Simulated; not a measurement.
## Electronic structure of IrCl3 in real space

```
Ir Cl
1.0
     6.02886    0.00000    0.00274
     0.00000   10.44873    0.00000
    -1.90959    0.00000    5.62321
Ir Cl
4 12
Direct
  0.00000 0.83342 0.00000
  0.50000 0.33342 0.00000
  0.00000 0.16658 0.00000
  0.50000 0.66658 0.00000
  0.24740 0.32513 0.23015
  0.74740 0.82513 0.23015
  0.25260 0.82513 0.76985
  0.75260 0.32513 0.76985
  0.27746 0.50000 0.76817
  0.77746 0.00000 0.76817
  0.22254 0.00000 0.23183
  0.72254 0.50000 0.23183
  0.24740 0.67487 0.23015
  0.74740 0.17487 0.23015
  0.25260 0.17487 0.76985
  0.75260 0.67487 0.76985
```

Space group C2/m; a cell that goes back to a database of computed crystals (as listed there, or changed since), not necessarily the ambient phase; started from the database structure prototype, which need not be the ambient phase; computed without spin polarisation.

The calculation used an electronic-structure code, DFT, HSE06, plane waves, PAW.

In a PAW calculation such maps are meaningful between the atoms, not at the nuclei.

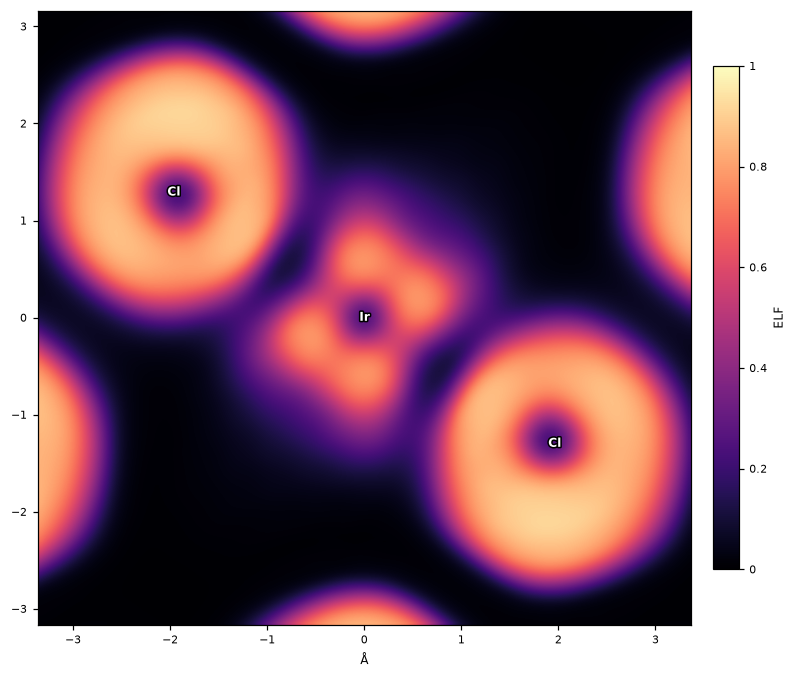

Figure 1. ELF on the (010) plane of the conventional cell.

Interpret the plot.

- The plane passes through Ir and Cl nuclei.
- Ir–Cl (2.35 Å): the ELF peaks at about 0.85 in the valence shell of Cl, 0.8 Å from its nucleus, and is about 0.35 at the midpoint.
- The features right at Ir lie inside the PAW spheres, where the map follows smoothed inner orbitals and isn't to be read closely.

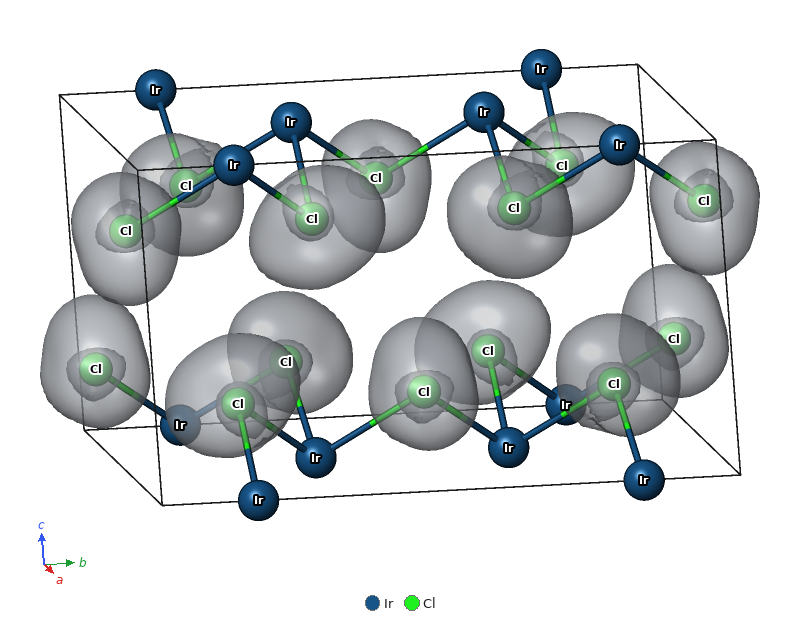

Figure 2. Isosurface of the electron localisation function at 0.75 (grey), seen slightly off an axis. Only the valence region is drawn (cores and ρ < 0.01 e/Å³ removed). Sticks mark near contacts.

Identify the bonds, lone pairs and shells in this picture.

The ELF exceeds this value in twelve regions wrapped around Cl (the valence shell of each), counted in one cell of 16 atoms. Any copies at cell faces, edges or corners count once.

Does the calculation give a band gap?

It is gapped, with a Kohn–Sham gap of 3.3 eV at the computed k-points, an upper bound to the gap of this method.

The HSE06 single point behind this (8 atoms in its input) took 3.6 min of wall time on 4 threads of Intel Xeon Platinum 8259CL (Skylake/Cascade Lake), with a peak memory of 4.4 GiB. Command: `dft run input.yaml --threads 4 --pin off --max-ram 7372MiB --backend cpu --events-out ev --progress --plain --runs-dir out`. The host was shared, so the time is rough. The program was a development build.
